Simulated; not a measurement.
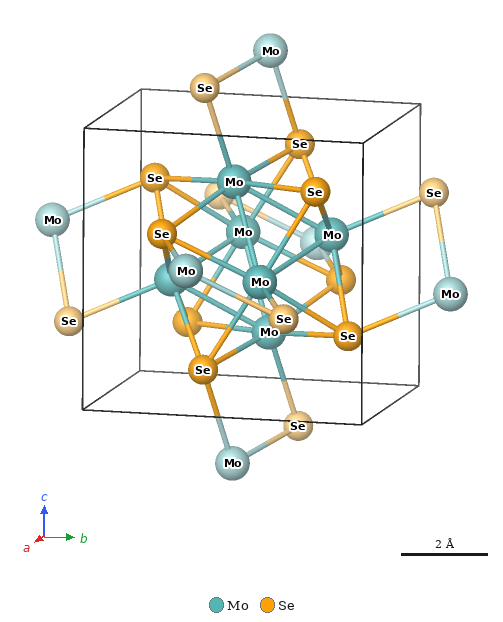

Fig. 1: The input geometry (ball-and-stick view of the cell of the calculation, seen slightly off an axis; neighbours outside the cell are drawn fainter). An atom can appear more than once, as a periodic image.

# Single-point calculation of Mo₃Se₄ (part 1 of 2)

- system: Mo₃Se₄ (14 atoms in the cell)
- method: DFT PBEsol, scalar-relativistic, plane waves, PAW, spin-polarised

The structure derives from an entry of the Crystallography Open Database. Figures and captions count atoms from 1; the log counts them from 0 in places.

### Output
```
Engine: dft, x86_64-unknown-linux-gnu
Pseudopotentials: kind: paw
Pseudopotential: Mo, paw, valence charge 14, recommended cutoff 420 eV (normal), Mo.paw
Pseudopotential: Se, paw, valence charge 16, recommended cutoff 420 eV (normal), Se.paw
Functional definition: PBEsol
  exchange = pbesol_x
  correlation = pbesol_c
Crystal: 14 atoms, lattice volume = 294.827 Å³
Basis set: ecut = 420 eV, 5773 PW (Γ), exchange–correlation on 90×90×90 points (8 copies of the dense FFT grid, shifted against one another)
Bands: 131, of which v1, the nominal top of the filled ones, is band 106 counted from 1 (105 counted from 0)
Symmetry: 6 space group operations
Space group: R-3 (ITA 148), of the structure as read, at distance tolerance 6.7e-5 Å
Magnetic group: BNS 148.17 (UNI 1247), of the structure as read, at distance tolerance 6.7e-5 Å
k-points: 6 of 27
Non-local potential: Mo, projectors of the file, l = 0: 3, l = 1: 2, l = 2: 2, l = 3: 1
Non-local potential: Se, projectors of the file, l = 0: 2, l = 1: 2, l = 2: 3, l = 3: 1
PAW form: soft (Blöchl's): semilocal exchange-correlation on the pseudo side does not see the compensation charge
PAW frozen core: Mo, regenerated for the run's functional, and the local potential with it (the file was generated under x = pbe(κ = 0.804, μ = 0.2195149727645171), c = pbe(β = 0.06672455060314922))
PAW frozen core: Se, regenerated for the run's functional, and the local potential with it (the file was generated under x = pbe(κ = 0.804, μ = 0.2195149727645171), c = pbe(β = 0.06672455060314922))
PAW one-centre angular grid: Mo, 590 points (default); XC on 64 Gauss nodes
PAW one-centre angular grid: Se, 590 points (default); XC on 64 Gauss nodes
Initial density: superposition of atomic densities (chi_scale 0.1, normalization cell)
Starting moments: Σ|m| = 6 μB on 6 of 14 sites
Initial wavefunctions: pseudopotential atomic-orbital guess
Functional: x = pbesol(κ = 0.804, μ = 0.12345679012345678), c = pbesol(β = 0.046)
SCF iter   1: F=—  HF=-72790.670748 eV  |F-HF|=—  |Δ(HF+E_count)|=         —  Δρ=5.14e-2 (↑5.14e-2 ↓2.53e-2)  dr2=1.60e1  dr2_m=1.63e0  M=1.981 μB ∫|m|=2.146 μB  β_m=0.30  ethr=3.10e-3  ⟨swp⟩=6.2  Hψ=5502  notcnv=0  defer=2
preconditioner: auto → Kerker (q_TF=auto, 2.582 Å⁻¹)  [metal: Δε(μ)=0.016 eV  Ē_g=8.571 eV  σ=0.100 eV  W_gap=0.09  n_scr=80 (ndim 8)  ℏωp=19.8 eV  f_vac=0.064  D(μ)=12.00/eV (n_scr^D=92)]
spin=Collinear: Kerker preconditioning applied to the charge; magnetization (m = ρ↑ − ρ↓) channel mixes plain (no charge-response kernel on spin).
SCF iter   2: F=—  HF=-72788.232111 eV  |F-HF|=—  |Δ(HF+E_count)|=    2.44e0  Δρ=3.45e-2 (↑3.45e-2 ↓1.96e-2)  dr2=7.77e0  dr2_m=9.17e-1  M=1.581 μB ∫|m|=1.764 μB  β_m=0.30  ethr=3.10e-3  ⟨swp⟩=2.0  Hψ=2002  notcnv=0  defer=201
SCF iter   3: F=—  HF=-72786.498389 eV  |F-HF|=—  |Δ(HF+E_count)|=    1.73e0  Δρ=1.76e-2 (↑1.41e-2 ↓1.76e-2)  dr2=3.31e0  dr2_m=5.07e-1  M=1.315 μB ∫|m|=1.490 μB  β_m=0.30  ethr=3.10e-3  ⟨swp⟩=2.5  Hψ=1886  notcnv=0  defer=201
SCF iter   4: F=—  HF=-72786.131061 eV  |F-HF|=—  |Δ(HF+E_count)|=   3.67e-1  Δρ=1.41e-2 (↑1.41e-2 ↓8.30e-3)  dr2=4.30e-1  dr2_m=2.94e-1  M=1.123 μB ∫|m|=1.276 μB  β_m=0.30  ethr=1.56e-3  ⟨swp⟩=2.1  Hψ=2111  notcnv=0  defer=210
SCF iter   5: F=—  HF=-72786.078836 eV  |F-HF|=—  |Δ(HF+E_count)|=   5.22e-2  Δρ=8.71e-3 (↑7.91e-3 ↓8.71e-3)  dr2=1.37e-1  dr2_m=1.75e-1  M=0.936 μB ∫|m|=1.069 μB  β_m=0.30  ethr=2.03e-4  ⟨swp⟩=2.6  Hψ=2361  notcnv=0  defer=210
SCF iter   6: F=—  HF=-72786.102582 eV  |F-HF|=—  |Δ(HF+E_count)|=   2.37e-2  Δρ=7.34e-3 (↑7.34e-3 ↓5.46e-3)  dr2=3.47e-2  dr2_m=1.08e-1  M=0.778 μB ∫|m|=0.894 μB  β_m=0.30  ethr=6.45e-5  ⟨swp⟩=2.0  Hψ=2609  notcnv=0  defer=210
SCF iter   7: F=—  HF=-72786.110676 eV  |F-HF|=—  |Δ(HF+E_count)|=   8.09e-3  Δρ=5.03e-3 (↑5.03e-3 ↓5.00e-3)  dr2=9.81e-3  dr2_m=6.63e-2  M=0.655 μB ∫|m|=0.754 μB  β_m=0.30  ethr=1.64e-5  ⟨swp⟩=2.0  Hψ=2565  notcnv=0  defer=210
SCF iter   8: F=—  HF=-72786.126188 eV  |F-HF|=—  |Δ(HF+E_count)|=   1.55e-2  Δρ=4.01e-3 (↑3.86e-3 ↓4.01e-3)  dr2=2.96e-3  dr2_m=4.12e-2  M=0.555 μB ∫|m|=0.639 μB  β_m=0.30  ethr=4.63e-6  ⟨swp⟩=2.0  Hψ=2566  notcnv=0  defer=210
SCF iter   9: F=—  HF=-72786.134329 eV  |F-HF|=—  |Δ(HF+E_count)|=   8.14e-3  Δρ=3.17e-3 (↑3.04e-3 ↓3.17e-3)  dr2=8.81e-4  dr2_m=2.60e-2  M=0.472 μB ∫|m|=0.541 μB  β_m=0.30  ethr=1.39e-6  ⟨swp⟩=2.0  Hψ=2602  notcnv=0  defer=210
Mixer restart at iter 9: flushing history
spin-set hold released at iteration 9 (site moments contracting): the magnetisation degrees of freedom join the quasi-Newton model from the next iteration; the mixer history was flushed
SCF iter  10: F=—  HF=-72786.140406 eV  |F-HF|=—  |Δ(HF+E_count)|=   6.08e-3  Δρ=2.52e-3 (↑2.44e-3 ↓2.52e-3)  dr2=6.36e-4  dr2_m=1.66e-2  M=0.402 μB ∫|m|=0.460 μB  β_m=0.57  ethr=4.15e-7  ⟨swp⟩=2.0  Hψ=1774  notcnv=0  defer=210
SCF iter  11: F=—  HF=-72786.152911 eV  |F-HF|=—  |Δ(HF+E_count)|=   1.25e-2  Δρ=5.59e-4 (↑5.59e-4 ↓5.31e-4)  dr2=1.61e-4  dr2_m=7.92e-4  M=0.135 μB ∫|m|=0.152 μB  β_m=0.76  ethr=3.00e-7  ⟨swp⟩=3.0  Hψ=2930  notcnv=0  defer=210
SCF iter  12: F=—  HF=-72786.154117 eV  |F-HF|=—  |Δ(HF+E_count)|=   1.21e-3  Δρ=1.67e-4 (↑1.52e-4 ↓1.67e-4)  dr2=9.72e-5  dr2_m=6.28e-5  M=0.043 μB ∫|m|=0.047 μB  β_m=0.86  ethr=7.60e-8  ⟨swp⟩=2.5  Hψ=2745  notcnv=0  defer=210
SCF iter  13: F=—  HF=-72786.154115 eV  |F-HF|=—  |Δ(HF+E_count)|=   2.78e-6  Δρ=5.21e-5 (↑5.21e-5 ↓5.21e-5)  dr2=3.74e-5  dr2_m=4.38e-6  M=0.010 μB ∫|m|=0.011 μB  β_m=0.89  ethr=4.59e-8  ⟨swp⟩=2.0  Hψ=2793  notcnv=0  defer=210
SCF iter  14: F=—  HF=-72786.154129 eV  |F-HF|=—  |Δ(HF+E_count)|=   1.46e-5  Δρ=2.23e-5 (↑2.23e-5 ↓1.70e-5)  dr2=1.47e-5  dr2_m=4.25e-7  M=-0.002 μB ∫|m|=0.003 μB  β_m=0.95  ethr=1.76e-8  ⟨swp⟩=2.5  Hψ=2548  notcnv=0  defer=210
SCF iter  15: F=—  HF=-72786.154134 eV  |F-HF|=—  |Δ(HF+E_count)|=   4.83e-6  Δρ=9.89e-6 (↑9.89e-6 ↓9.84e-6)  dr2=3.73e-6  dr2_m=8.09e-8  M=-0.001 μB ∫|m|=0.002 μB  β_m=0.96  ethr=6.94e-9  ⟨swp⟩=2.0  Hψ=1785  notcnv=0  defer=210
SCF iter  16: F=—  HF=-72786.154135 eV  |F-HF|=—  |Δ(HF+E_count)|=   1.32e-6  Δρ=5.65e-6 (↑5.28e-6 ↓5.65e-6)  dr2=6.82e-7  dr2_m=5.37e-8  M=-0.001 μB ∫|m|=0.001 μB  β_m=0.98  ethr=1.76e-9  ⟨swp⟩=2.0  Hψ=2564  notcnv=0  defer=210
iter 17 did not close the SCF: its close was put off for a magnetic moment that had not settled (scf_convergence_deferred on its scf_iter line)
SCF iter  17: F=-72786.154136 eV  HF=-72786.154136 eV  |F-HF|=4.59e-8  |Δ(HF+E_count)|=   2.21e-7  Δρ=1.73e-6 (↑1.30e-6 ↓1.73e-6)  dr2=5.14e-8  dr2_m=3.06e-9  M=-0.000 μB ∫|m|=0.000 μB  β_m=0.95  ethr=4.72e-11  ⟨swp⟩=9.5  Hψ=7646  notcnv=0
iter 18 did not close the SCF: its close was put off for a magnetic moment that had not settled (scf_convergence_deferred on its scf_iter line)
SCF iter  18: F=-72786.154136 eV  HF=-72786.154136 eV  |F-HF|=1.19e-8  |Δ(HF+E_count)|=   2.30e-9  Δρ=7.27e-7 (↑5.79e-7 ↓7.27e-7)  dr2=1.39e-8  dr2_m=3.17e-10  M=0.000 μB ∫|m|=0.000 μB  β_m=0.86  ethr=2.43e-11  ⟨swp⟩=2.0  Hψ=4306  notcnv=0
SCF iter  19: F=-72786.154136 eV  HF=-72786.154136 eV  |F-HF|=1.31e-10  |Δ(HF+E_count)|=   2.04e-9  Δρ=3.39e-7 (↑3.19e-7 ↓3.39e-7)  dr2=3.68e-9  dr2_m=5.06e-11  M=0.000 μB ∫|m|=0.000 μB  ethr=6.55e-12  ⟨swp⟩=1.7  Hψ=3949  notcnv=0
WARN: the starting moments were not kept: the SCF closed with an absolute magnetisation of 2.3e-5 μB, where they sum to 6 μB in size (6 sites). That is at most 0.1 of that sum. Measured as dr2_m measures the in/out step, that magnetisation stands 1.6e-11 eV from none, at or under the dr2_threshold of 1.0e-7 eV: it is no larger than a step whose dr2_m would equal this threshold. The system may hold no moment; this SCF shows only that its start led to no more than that. To try another start: raise the starting moments (crystal.atoms[].spin, magnetization.per_species, magnetization.initial_magnetization, or on a non-collinear deck that types none of these the spinor_matrix: blocks that start its atoms; where the total moment is fixed, keep their sum and leave initial_magnetization as it is; typed ones take the place of any that the run laid by itself, positive ones on a crystal's lanthanoids without a Hubbard term where scf.initial_density.shell_occupations: [] is typed) or, if the notice of its spin-set hold's release reads "site moments contracting" or "site moments show no strong build", lengthen the hold (scf.mixing.spin_hold: { on: { confirm: 4 } }). Each may lead to a state that holds a moment. A second SCF, from the converged charge density, with the starting moments and any scf.initial_density.shell_occupations laid on it anew, would have followed, and was not run: the deck does not ask for one (magnetization.retry_lost_moments is false, the default). To let it run, set magnetization.retry_lost_moments: true and run the deck again, where that key's refused combinations let it; where memory then withholds it, that run's warning says so.
SCF 1 converged in 19 iterations: F = -72786.154136 eV  dr2 = 3.68e-9
  greatest PAW one-centre occupation: 1.000 electrons in one spin orbital (limit 2), on the Se atom at site 9 (counted from 0), in its partial waves of l = 2
```

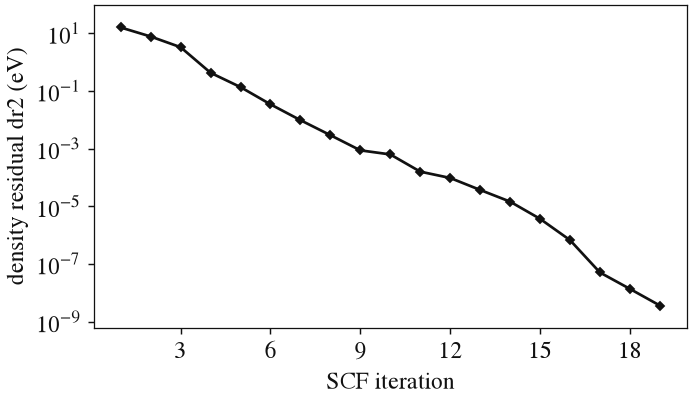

Fig. 2: Convergence of the self-consistent field: density residual dr2 against the SCF iteration. The residual falls at every step.

```
SCF converged after 19 iterations
Magnetization: 0.0000 μB (106.0000 up, 106.0000 down)
Absolute magnetization: 0.0000 μB (∫|ρ↑−ρ↓|, with the PAW one-centre terms)
Spin contamination: 0.0000 ħ² per cell (⟨S²⟩ above its minimum at these occupations)
Per-site moments (μB) at R_I (Å): [(8.80696628744154e-7, 1.0500678994428845), (8.806966287963523e-7, 1.0500678994428843), (8.806966287778047e-7, 1.0500678994428843), (8.806966287380296e-7, 1.0500678994428845), (8.806966286920667e-7, 1.050067899442884), (8.80696628708927e-7, 1.0500678994428845), (4.685313417688081e-7, 1.0500678994428845), (4.6853134195876985e-7, 1.0500678994428845), (4.685313413567558e-7, 1.050067899442884), (4.685313418316619e-7, 1.0500678994428843), (4.6853134181394124e-7, 1.0500678994428845), (4.6853134206414334e-7, 1.0500678994428843), (4.5594592450484364e-7, 1.0506413008367217), (4.559459247955862e-7, 1.0506413008367215)]
Free energy (F): -72786.154136 eV
Harris-Foulkes:  -72786.154136 eV  (|F-HF|=1.31e-10)
Internal energy: -72786.102608 eV  (E = F + TS)
E sigma→0 (E₀):  -72786.128372 eV
Entropy (-TS):   -0.051528 eV (-3.681 meV/atom)
Fermi energy:    11.727154 eV
--- Per-component energies (eV) ---
  E_band       = -3708.908937
  E_kinetic    = 3602.807052
  E_local      = -28403.795815  (includes V_loc(G=0)·N_el)
  E_nonlocal   = -3865.413246
  E_hartree    = 13125.707838
  E_xc         = -1922.841925
  E_vxc        = -2158.120043  (∫ρ·V_xc dr)
  E_paw        = -33810.417612  (= ΣΔE_a)
  E_vpaw       = 864.208377  (= ΣTr[D̂ρ^β])
  E_aug_tail   = -0.004478  (compensation charges beyond the density's cutoff)
  E_ewald      = -21521.467822
  E_core_change = 9.323399  (= ΣΔE_core)
  E_smearing   = -0.051528  (= −TS)
  E_closure    = -0.000000  (closes the sum)
  Σ components = -72786.154136   (vs F -72786.154136, Δ=0.00e0)
--- Forces (eV/Å), atoms counted from 1 ---
  atom   1  Mo    -0.03603085     0.10559132     0.10540000
  atom   2  Mo    -0.07342934    -0.08399929     0.10540000
  atom   3  Mo     0.10946019    -0.02159203     0.10540000
  atom   4  Mo     0.03603085    -0.10559132    -0.10540000
  atom   5  Mo     0.07342934     0.08399929    -0.10540000
  atom   6  Mo    -0.10946019     0.02159203    -0.10540000
  atom   7  Se     0.02139566     0.17991137     0.14213590
  atom   8  Se    -0.16650565    -0.07142650     0.14213590
  atom   9  Se     0.14510999    -0.10848487     0.14213590
  atom  10  Se    -0.02139566    -0.17991137    -0.14213590
  atom  11  Se     0.16650565     0.07142650    -0.14213590
  atom  12  Se    -0.14510999     0.10848487    -0.14213590
  atom  13  Se     0.00000000     0.00000000     0.26369337
  atom  14  Se    -0.00000000    -0.00000000    -0.26369337
  max |Σ_I F_I| component: 5.55e-17 eV/Å
--- Stress (GPa, compression-positive) ---
       -2.107888      -0.000000      -0.000000
        0.000000      -2.107888      -0.000000
       -0.000000      -0.000000      -2.534805
  P = ⅓ Tr σ = -2.2502 GPa (-22.502 kbar)
--- Band table (eV; the first three rows and the last of 12) ---
  k-point 0 ↑: bands = ["-48.9962", "-48.9141", "-48.8668", "-48.8668", "-48.8359", "-48.8359", "-36.0763", "-36.0762", "-36.0762", "-36.0760", "-36.0755", "-36.0755", "-36.0737", "-36.0735", "-36.0735", "-36.0734", "-36.0734", "-36.0733", "-36.0472", "-36.0471", "-36.0471", "-36.0469", "-36.0469", "-36.0468", "-36.0224", "-36.0221", "-36.0221", "-36.0218", "-36.0218", "-36.0218", "-36.0180", "-36.0176", "-36.0176", "-36.0175", "-36.0175", "-36.0175", "-35.5848", "-35.5848", "-35.5848", "-35.5848", "-35.5797", "-35.5797", "-35.5797", "-35.5797", "-35.5764", "-35.5764", "-23.5299", "-23.4042", "-23.3532", "-23.3532", "-23.3398", "-23.3321", "-23.3321", "-23.0450", "-23.0450", "-22.9534", "-22.8715", "-22.8715", "-22.8610", "-22.8450", "-22.7165", "-22.7165", "-22.6968", "-22.6968", "-2.4731", "-1.4026", "-1.4026", "-1.2299", "-1.1290", "-1.1290", "-0.8854", "-0.5508", "6.0386", "6.0386", "6.5851", "6.6180", "6.6180", "6.8790", "7.3690", "7.4086", "7.4596", "7.4596", "7.9390", "7.9390", "8.0297", "8.2687", "8.2687", "8.4951", "8.5432", "8.5432", "9.0685", "9.2754", "9.8322", "9.8322", "9.9439", "9.9439", "10.1618", "10.1740", "10.1740", "10.7646", "10.7646", "10.8531", "11.0542", "11.5486", "11.6309", "11.6309", "12.3696", "12.3696", "13.3293", "13.3522", "13.3522", "13.7289", "13.7289", "14.1206", "14.1435", "14.4871", "14.4871", "14.6152", "14.6152", "15.1067", "15.3025", "15.5314", "15.5314", "15.5935", "15.5935", "16.3801", "16.8652", "17.6247", "17.9181", "17.9181", "18.0323"]
```

The PBEsol single point behind this (14 atoms in its input) needed 20 s of wall time on 4 threads of Intel Xeon Platinum 8488C (Sapphire Rapids), with a peak memory of 1.2 GiB. The command was `dft run input.yaml --threads 4 --pin off --max-ram 10240MiB --backend cpu --events-out ev --progress --plain --runs-dir out`. The host was shared, so the time is rough. The program was a development build.
